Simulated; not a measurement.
## Two runs on TaSe2

System: TaSe2 (P-3m1, 3 atoms in the cell).
Method of run 1: DFT PBE+D3(BJ), scalar-relativistic, plane waves, PAW, no spin polarisation.

The structure derives from a Materials Project entry. Text and figures count atoms from 1; the logs count them from 0 in places.

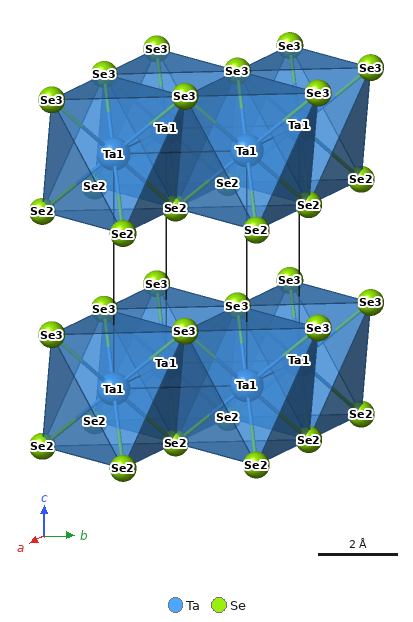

The starting structure (polyhedral view of the cell of the calculation, seen slightly off an axis; polyhedra are completed across the faces of the cell; atoms are numbered from 1 in the order of the input).

**Input file, run 1**
```yaml
crystal:
  lattice:
    - [3.4390443161, 0.0, 0.0]
    - [-1.7195221581, 2.9782997425, 0.0]
    - [0.0, 0.0, 6.1498531633]
  atoms:
    - { symbol: Ta, position: [0.0, 0.0, 0.0] }
    - { symbol: Se, position: [0.6666666667, 0.3333333333, 0.728579105] }
    - { symbol: Se, position: [0.3333333333, 0.6666666667, 0.271420895] }
basis:
  ecutwfc: 420
kpoints:
  mp_grid: { grid: [12, 12, 8] }
hamiltonian:
  xc: pbe
  dispersion: d3bj
scf:
  occupations: { method: gaussian, width: 0.1 }
output:
  forces: true
  stress: true
  eigenvalues: true
  write_density: true
  write_potential: true
  elf: true
  volumetric_format: npy
relax:
  adjacent_minimum: "off"
  f_tol: 0.005
  max_steps: 80
  cell: { stress_tol: 0.05 }
```

Launched with:
```bash
dft run input.yaml --threads 2 --pin off --max-ram 5120MiB --backend cpu --events-out ev --progress --plain --runs-dir out
```

Hardware: 2 threads of Arm Neoverse V1, 24 GiB of memory available, shared host.

**Output, shortened to warnings, some set-up lines, iterations and results (run 1)**
```
Basis set: ecut = 420 eV, 1245 PW (Γ), exchange–correlation on 48×48×90 points (8 copies of the dense FFT grid, shifted against one another)
Symmetry: 12 space group operations
k-points: 131 of 1152
Initial density: superposition of atomic densities (neutral atoms: chi_scale 0, normalization atom), corrected by the library's trained network
[...]
SCF iter   1: F=—  HF=-20874.123027 eV  |F-HF|=—  |Δ(HF+E_count)|=         —  Δρ=2.19e-3  dr2=9.70e-3  ethr=1.77e-3  ⟨swp⟩=5.4  Hψ=14380  notcnv=0
SCF iter   2: F=—  HF=-20874.123223 eV  |F-HF|=—  |Δ(HF+E_count)|=   1.97e-4  Δρ=1.29e-3  dr2=3.50e-3  ethr=2.16e-5  ⟨swp⟩=2.0  Hψ=5174  notcnv=0
SCF iter   3: F=—  HF=-20874.122694 eV  |F-HF|=—  |Δ(HF+E_count)|=   5.29e-4  Δρ=2.35e-4  dr2=5.70e-5  ethr=7.77e-6  ⟨swp⟩=2.0  Hψ=4367  notcnv=0  defer=5
SCF iter   4: F=—  HF=-20874.122699 eV  |F-HF|=—  |Δ(HF+E_count)|=   4.69e-6  Δρ=6.26e-5  dr2=2.67e-6  ethr=1.27e-7  ⟨swp⟩=2.0  Hψ=4636  notcnv=0  defer=5
SCF iter   5: F=-20874.122699 eV  HF=-20874.122699 eV  |F-HF|=1.82e-8  |Δ(HF+E_count)|=   2.87e-7  Δρ=1.23e-5  dr2=6.53e-8  ethr=5.94e-9  ⟨swp⟩=2.0  Hψ=4732  notcnv=0  defer=5
[... 21 lines ...]
SCF iter   3: F=—  HF=-20874.122706 eV  |F-HF|=—  |Δ(HF+E_count)|=  8.84e-10  Δρ=1.38e-6  dr2=3.46e-9  ethr=2.54e-11  ⟨swp⟩=2.6  Hψ=6324  notcnv=0
SCF iter   4: F=—  HF=-20874.122706 eV  |F-HF|=—  |Δ(HF+E_count)|=  9.13e-10  Δρ=3.52e-7  dr2=2.08e-10  ethr=7.70e-12  ⟨swp⟩=2.7  Hψ=5790  notcnv=0
SCF iter   5: F=-20874.122706 eV  HF=-20874.122706 eV  |F-HF|=0.00e0  |Δ(HF+E_count)|=  7.28e-12  Δρ=9.24e-8  dr2=7.05e-12  ethr=1.00e-12  ⟨swp⟩=6.1  Hψ=15201  notcnv=0
SCF 4 converged in 5 iterations: F = -20874.122706 eV  dr2 = 7.05e-12
relax step   4: F+E_penalty+E_count = -20874.12270577 eV  Δ(F+E_penalty+E_count) = +3.822e-7 eV  max|allowed force component| = 4.019e-4 eV/Å  Δτ_max = 0.0000 Å  P = +0.001 …
basis re-selected at this cell: Δ(F+E_penalty+E_count) = +3.822e-7 eV, ΔP = -0.000 GPa vs the last step (what re-selecting the basis moved, of the pressure what is left beyond the Pulay correction that the steps carried, after the strain that the cell walked since its last selection, with what the …
SCF converged after 5 iterations
Free energy (F): -20874.122706 eV
Harris-Foulkes:  -20874.122706 eV  (|F-HF|=0.00e0)
Internal energy: -20874.114594 eV  (E = F + TS)
E sigma→0 (E₀):  -20874.118650 eV
Entropy (-TS):   -0.008111 eV (-2.704 meV/atom)
Fermi energy:    12.552971 eV
--- Per-component energies (eV) ---
  E_band       = -839.228153
  E_kinetic    = 604.500230
  E_local      = -5286.074792  (includes V_loc(G=0)·N_el)
  E_nonlocal   = -1177.100399
  E_hartree    = 2548.278564
  E_xc         = -428.107530
  E_vxc        = -402.085930  (∫ρ·V_xc dr)
  E_paw        = -12219.118594  (= ΣΔE_a)
  E_vpaw       = 324.976762  (= ΣTr[D̂ρ^β])
  E_aug_tail   = -0.001023  (compensation charges beyond the density's cutoff)
  E_ewald      = -4915.095973
  E_disp       = -1.395077  (pairwise vdW)
  E_smearing   = -0.008111  (= −TS)
  E_closure    = -0.000000  (closes the sum)
  Σ components = -20874.122706   (vs F -20874.122706, Δ=0.00e0)
--- Forces (eV/Å), atoms counted from 1 ---
  atom   1  Ta     0.00000000    -0.00000000     0.00000000
  atom   2  Se     0.00000000     0.00000000     0.00040194
  atom   3  Se    -0.00000000    -0.00000000    -0.00040194
  max |Σ_I F_I| component: 1.73e-18 eV/Å
--- Stress (GPa, compression-positive) ---
        0.008965      -0.000000       0.000000
       -0.000000       0.008965       0.000000
        0.000000       0.000000      -0.015951
  P = ⅓ Tr σ = 0.0007 GPa (0.007 kbar)
--- Relaxed structure (3 steps of the walk, 2 accepted, 1 SCFs on fresh bases) ---
  F+E_penalty+E_count = -20874.12270577 eV   max|allowed force component| = 4.019e-4 eV/Å   (the final SCF, on the basis selected at the relaxed cell)
  cell:  # Å, volume = 62.9950 Å³
    - [3.4397713088561455, 2.887361829628025e-11, -1.6542519899088178e-20]
    - [-1.719885654453078, 2.978929336663833, 8.271259949659156e-21]
    - [-2.958207541955539e-20, -1.1510256251886436e-32, 6.147753767348479]
  atoms:
    - { symbol: Ta, position: [-3.557537312856042e-35, 2.8796318454397584e-35, 0.0] }
[...]
```

The input of run 2 differs as follows (lines with − go, lines with + come):
```diff
+  hubbard: { sites: [{ species: Ta, l: d, u_eff: 2.0 }], double_counting: fll }
-  write_density: true
-  write_potential: true
-  elf: true
-  volumetric_format: npy
```

How does run 2 compare with run 1?

The total energies belong to different models, so their difference says nothing on which is more stable or more accurate. The volume per atom goes from 21.00 to 21.25 Å³. The SCF takes 31 iterations over all geometry steps against 23. On the same kind of shared host run 2 took about 1.5 times as long. The two runs start from different initial densities, which also moves the count.

**Output, shortened to warnings, some set-up lines, iterations and results (run 2)**
```
Basis set: ecut = 420 eV, 1245 PW (Γ), exchange–correlation on 48×48×90 points (8 copies of the dense FFT grid, shifted against one another)
Symmetry: 12 space group operations
k-points: 131 of 1152
Initial density: superposition of atomic densities (chi_scale 0.1, normalization cell, long waves of neutral atoms under a Hubbard term (reshape's long-wave potential 0.10 eV rms, cloud 2.90 Å wide))
[...]
SCF iter   1: F=—  HF=-20874.738103 eV  |F-HF|=—  |Δ(HF+E_count)|=         —  Δρ=8.82e-2  dr2=2.18e1  ethr=3.10e-3  ⟨swp⟩=5.7  Hψ=14565  notcnv=0
SCF iter   2: F=—  HF=-20872.532011 eV  |F-HF|=—  |Δ(HF+E_count)|=    2.21e0  Δρ=3.37e-2  dr2=3.78e0  ethr=3.10e-3  ⟨swp⟩=3.7  Hψ=7874  notcnv=0  defer=19
SCF iter   3: F=—  HF=-20871.926802 eV  |F-HF|=—  |Δ(HF+E_count)|=   6.05e-1  Δρ=1.80e-2  dr2=9.35e-1  ethr=3.10e-3  ⟨swp⟩=2.1  Hψ=4925  notcnv=0  defer=15
SCF iter   4: F=—  HF=-20871.757323 eV  |F-HF|=—  |Δ(HF+E_count)|=   1.69e-1  Δρ=7.77e-3  dr2=8.65e-2  ethr=2.08e-3  ⟨swp⟩=2.1  Hψ=5066  notcnv=0  defer=16
SCF iter   5: F=—  HF=-20871.739342 eV  |F-HF|=—  |Δ(HF+E_count)|=   1.80e-2  Δρ=3.58e-3  dr2=1.51e-2  ethr=1.92e-4  ⟨swp⟩=2.5  Hψ=6392  notcnv=0  defer=18
[... 29 lines ...]
SCF iter   4: F=—  HF=-20871.743418 eV  |F-HF|=—  |Δ(HF+E_count)|=   1.39e-9  Δρ=5.82e-7  dr2=1.99e-10  ethr=1.41e-11  ⟨swp⟩=2.0  Hψ=6368  notcnv=0
SCF iter   5: F=—  HF=-20871.743418 eV  |F-HF|=—  |Δ(HF+E_count)|=  5.86e-10  Δρ=2.22e-7  dr2=4.07e-11  ethr=1.00e-12  ⟨swp⟩=6.8  Hψ=18538  notcnv=0
SCF iter   6: F=-20871.743418 eV  HF=-20871.743418 eV  |F-HF|=3.64e-12  |Δ(HF+E_count)|=    0.00e0  Δρ=7.87e-8  dr2=3.90e-12  ethr=1.00e-12  ⟨swp⟩=5.9  Hψ=15590  notcnv=0
SCF 4 converged in 6 iterations: F = -20871.743418 eV  dr2 = 3.90e-12
relax step   4: F+E_penalty+E_count = -20871.74341795 eV  Δ(F+E_penalty+E_count) = -1.406e-4 eV  max|allowed force component| = 2.975e-3 eV/Å  Δτ_max = 0.0000 Å  P = -0.018 …
basis re-selected at this cell: Δ(F+E_penalty+E_count) = -1.406e-4 eV, ΔP = +0.001 GPa vs the last step (what re-selecting the basis moved, of the pressure what is left beyond the Pulay correction that the steps carried, after the strain that the cell walked since its last selection, with what the …
SCF converged after 6 iterations
Free energy (F): -20871.743418 eV
Harris-Foulkes:  -20871.743418 eV  (|F-HF|=3.64e-12)
Internal energy: -20871.735734 eV  (E = F + TS)
E sigma→0 (E₀):  -20871.739576 eV
Entropy (-TS):   -0.007684 eV (-2.561 meV/atom)
Fermi energy:    12.466626 eV
--- Per-component energies (eV) ---
  E_band       = -846.857514
  E_kinetic    = 603.863562
  E_local      = -5327.429618  (includes V_loc(G=0)·N_el)
  E_nonlocal   = -1177.503922
  E_hartree    = 2564.904173
  E_xc         = -427.968047
  E_vxc        = -401.884173  (∫ρ·V_xc dr)
  E_hubbard    = 2.369843  (on-site DFT+U / exact-exchange correction)
  E_vhub       = 0.845673  (the Hubbard potential's part of the band-sum identity)
  E_paw        = -12218.818031  (= ΣΔE_a)
  E_vpaw       = 325.443524  (= ΣTr[D̂ρ^β])
  E_aug_tail   = -0.001021  (compensation charges beyond the density's cutoff)
  E_ewald      = -4889.774748
  E_disp       = -1.377924  (pairwise vdW)
  E_smearing   = -0.007684  (= −TS)
  E_closure    = -0.000000  (closes the sum)
  Σ components = -20871.743418   (vs F -20871.743418, Δ=0.00e0)
--- Forces (eV/Å), atoms counted from 1 ---
  atom   1  Ta     0.00000000     0.00000000     0.00000000
  atom   2  Se    -0.00000000    -0.00000000     0.00297527
  atom   3  Se     0.00000000     0.00000000    -0.00297527
  max |Σ_I F_I| component: 8.67e-19 eV/Å
--- Stress (GPa, compression-positive) ---
       -0.027918       0.000000       0.000000
       -0.000000      -0.027918       0.000000
        0.000000       0.000000       0.001825
  P = ⅓ Tr σ = -0.0180 GPa (-0.180 kbar)
Occupation matrices written to [file]
--- Relaxed structure (3 steps of the walk, 2 accepted, 1 SCFs on fresh bases) ---
  F+E_penalty+E_count = -20871.74341795 eV   max|allowed force component| = 2.975e-3 eV/Å   (the final SCF, on the basis selected at the relaxed cell)
  cell:  # Å, volume = 63.7595 Å³
    - [3.4597383535699815, 2.904122245255124e-11, 7.842401589336887e-19]
    - [-1.7298691768101413, 2.9962213046244317, -3.921200794725492e-19]
[...]
```

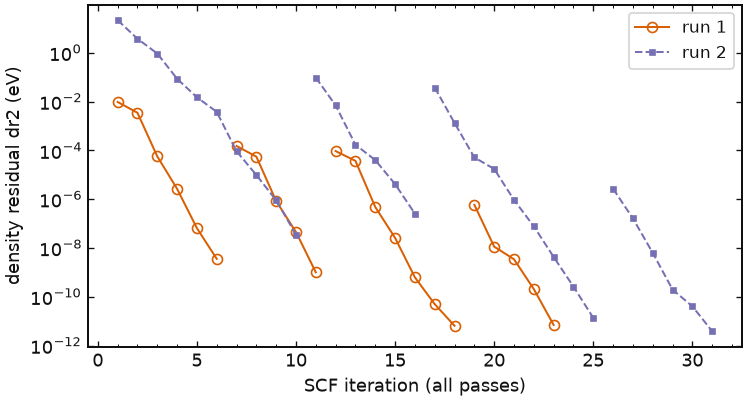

Convergence of the two runs: density residual dr2 against the SCF iteration. A break in a curve parts two SCF passes. Run 1 takes 23 iterations in all, and run 2 takes 31.

**The two runs side by side**

```csv
quantity,run 1,run 2
outcome,converged,converged
free energy per atom (eV),−6958.0409,−6957.2478
"energy per atom, smearing taken to zero (eV)",−6958.0396,−6957.2465
gap on the mesh (eV),0.00,0.00
pressure (GPa),0.00,−0.02
volume per atom (Å³),21.00,21.25
largest force (eV/Å),0.000,0.003
SCF iterations,23,31
irreducible k-points,131,131
wall time (shared host),23 s,34 s
```

For both runs: Spin–orbit coupling is left out, which matters for Ta.
